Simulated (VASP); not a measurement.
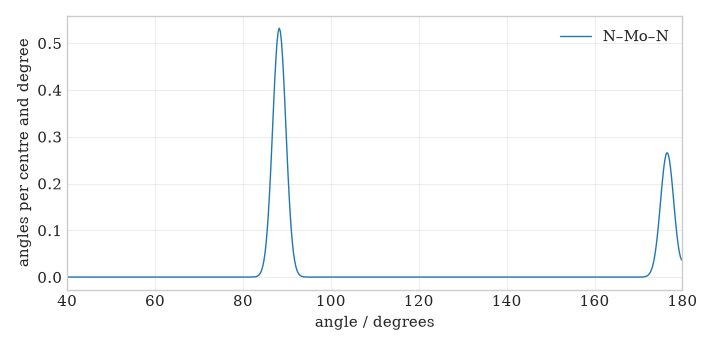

Bond-angle distributions computed from the structure of Mo₂N; each angle is a Gaussian of σ = 1.5°. Bonds counted: Mo–N up to 2.64 Å. It is based on an entry of the Crystallography Open Database, as set up for an electronic-structure calculation.

Where do the angles cluster?

N–Mo–N: 88° (2 per centre); 177° (1 per centre)

The structure has space group I4_1/amd (No. 141); other forms of this composition would give other results.

The PBE single point behind this (6 atoms in its input) took 4.7 min on one MPI rank of Intel Xeon Platinum 8488C (Sapphire Rapids). Launch command: `mpirun -np 1 vasp_std > vasp.out`. The host was shared with other jobs.
